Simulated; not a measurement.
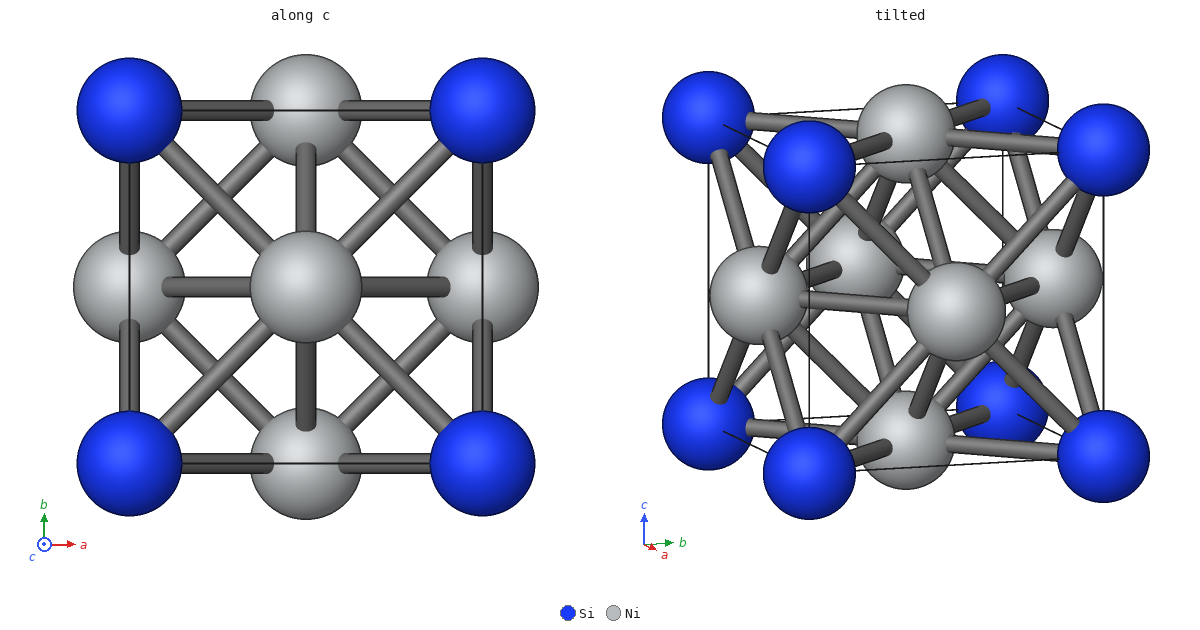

Crystal structure, ball-and-stick style, seen along the c axis and slightly off an axis. The simulation cell is drawn as a box.

The run was set up as follows:
```yaml
crystal:
  lattice:
    - [3.3905456631, 0.0, 0.0]
    - [0.0, 3.3905456631, 0.0]
    - [0.0, 0.0, 3.3905456631]
  atoms:
    - { symbol: Si, position: [0.0, 0.0, 0.0] }
    - { symbol: Ni, position: [0.0, 0.5, 0.5] }
    - { symbol: Ni, position: [0.5, 0.0, 0.5] }
    - { symbol: Ni, position: [0.5, 0.5, 0.0] }
basis:
  ecutwfc: 420
kpoints:
  mp_grid: { grid: [12, 12, 12] }
hamiltonian:
  xc: pbesol
scf:
  occupations: { method: gaussian, width: 0.1 }
output:
  forces: true
  stress: true
  eigenvalues: true
```
Run as:
```sh
dft run input.yaml --threads 1 --pin off --max-ram 2560MiB --backend cpu --events-out ev --progress --plain --runs-dir out
```

The calculation used DFT PBEsol, scalar-relativistic, plane waves, PAW, with a kinetic-energy cutoff of 420 eV, a 12×12×12 sampling of the Brillouin zone, Gaussian smearing of 0.1 eV, no spin polarisation (a spin-restricted run, not always the ground state).

> Does it come out as a metal, or with a gap?

No gap: in this calculation bands cross the Fermi level.

> Would the cell expand or shrink if it could?

The computed pressure is 17.2 GPa (compressed: it would expand).

The initial geometry was a structure based on an entry of the Crystallography Open Database. The cell was then strained or its atoms displaced on purpose. It was run through an electronic-structure code as a DFT input.

At this level of theory the cell isn't at rest (compressed, at 17 GPa), so its distances can differ from those at equilibrium, the more so the softer the solid.

Timing: a run of the PBEsol single point behind this (4 atoms in its input) took 4.8 s on one thread of virtual AMD Turin (Zen 5), with a peak memory of 0.4 GiB. The host was shared, so the time is rough. The program was a development build.
